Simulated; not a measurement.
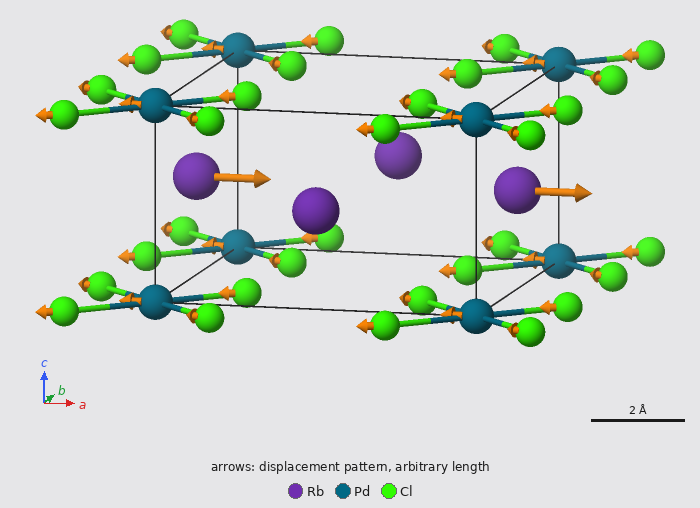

The lowest optical mode of crystalline Rb$_{2}$PdCl$_{4}$, space group P4/mmm (No. 123), at the zone centre. The orange arrows are the displacements of the atoms (eigenvector over the root of the mass), of arbitrary overall length and sign. A ball-and-stick model of the cell of the calculation, seen slightly off an axis. Only the shorter bonds are drawn.

These are results of an electronic-structure code, DFT PBEsol, scalar-relativistic, plane waves, PAW, not measurements.

The input:
```yaml
crystal:
  lattice:
    - [7.1702145146, 0.0, 0.0]
    - [0.0, 7.1702145146, 0.0]
    - [0.0, 0.0, 4.3204275334]
  atoms:
    - { symbol: Rb, position: [0.0, 0.5, 0.5] }
    - { symbol: Rb, position: [0.5, 0.0, 0.5] }
    - { symbol: Pd, position: [0.0, 0.0, 0.0] }
    - { symbol: Cl, position: [0.2263782676, 0.2263782676, 0.0] }
    - { symbol: Cl, position: [0.7736217324, 0.7736217324, 0.0] }
    - { symbol: Cl, position: [0.7736217324, 0.2263782676, 0.0] }
    - { symbol: Cl, position: [0.2263782676, 0.7736217324, 0.0] }
basis:
  ecutwfc: 420
kpoints:
  mp_grid: { grid: [4, 4, 6] }
hamiltonian:
  xc: pbesol
scf:
  occupations: { method: gaussian, width: 0.05 }
output:
  eigenvalues: true
phonons:
  method: fd
  supercell: [1, 1, 1]
  amplitude: 0.02
  eigenvectors: true
  dielectric: false
```

Launched with:
```bash
dft run input.yaml --threads 2 --pin off --max-ram 5120MiB --backend cpu --events-out ev --progress --plain --runs-dir out
```

Frequencies are those without the non-analytic (LO–TO) term.

Question: Is this crystal at a minimum with respect to the drawn distortion?

Answer: Yes: this softest mode has a real frequency, and so have all others here. That speaks for this wave vector alone: the rest of the zone isn't judged here. This is the E_u mode (doubly degenerate; one member of the set is drawn) at 67 cm⁻¹, the lowest optical level, infrared-active by symmetry. The kinetic energy is shared as Rb 74 %, Pd 15 %, Cl 11 %.

Timing: the PBEsol phonon run behind this took 51 s of wall time on 2 threads of Arm Neoverse V2, with a peak memory of 0.69 GiB. The host was shared, so the time is rough. The program was a development build.
